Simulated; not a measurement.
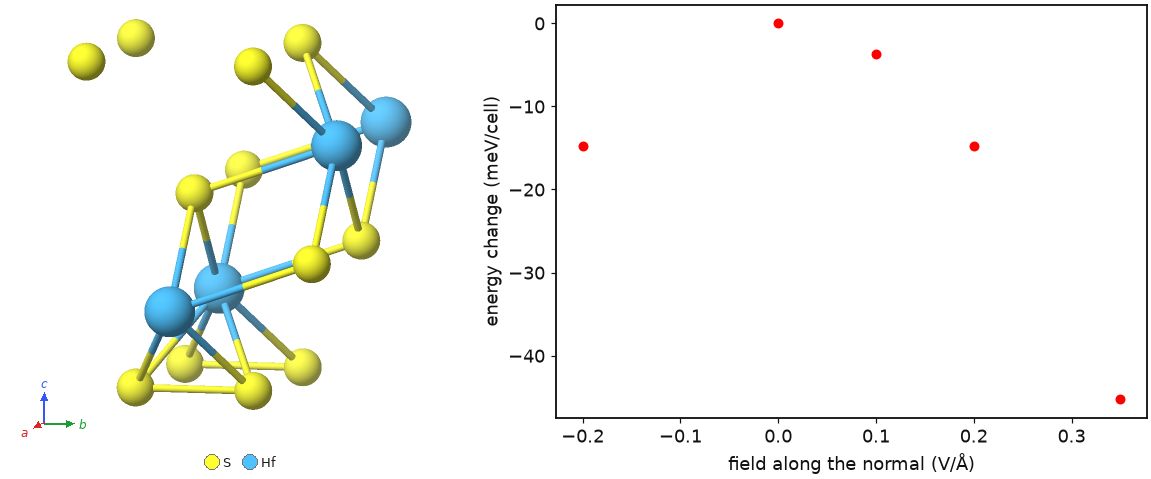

Calculation: a free-standing sheet in an external electric field along +c, atoms held, the sheet is isolated along c, plane waves with PAW datasets, Γ-centred k mesh. Level: PBE with D3(BJ), no spin polarisation.

wave cutoff 420 eV; k mesh 8×6×1; occupations Gaussian; smearing width 0.02 eV; cell kind slab; boundary isolated.

Structure:
```xyz
8
Lattice="3.5813 0.0000 0.0000 0.0000 5.0696 0.0000 0.0000 0.0000 37.7979" Properties=species:S:1:pos:R:3 pbc="T T T"
S     0.8953    3.1957   15.9612
S     0.8953    1.0968   15.9613
Hf    2.6859    2.1463   17.5174
S     2.6859    4.6811   18.4184
S     0.8953    2.1463   19.3796
Hf    0.8953    4.6811   20.2805
S     2.6859    0.6610   21.8366
S     2.6859    3.6318   21.8367
```

Caption: Energy change against field along the normal for HfS₃ (a slab or sheet, periodic in two directions). The slab (repeated in the plane, vacuum cut away) is drawn beside the plot.

A parabola through the points at small field, E = −pF − αF²/2, gives a polarisability α of 0.74 e·Å²/V per cell and a dipole p of 0.000 e·Å, zero within the fit. Among the computed points the energy change is highest at 0.00 V/Å and falls on both sides, to −14.77 meV/cell at −0.20 V/Å and −45.23 meV/cell at 0.35 V/Å, as the field polarises the system.

Keep in mind: xc potential rough in thin density.

Timing: 4 timed runs behind this (PBE+D3(BJ) single point; inputs of 8 atoms) took 80 to 86 s of wall time each, on 2 threads of Intel Xeon Platinum 8488C (Sapphire Rapids). Launch command: `dft run input.yaml --threads 2 --pin off --max-ram 5120MiB --backend cpu --events-out ev --progress --plain --runs-dir out`. The hosts were shared with other jobs. The program was a development build.
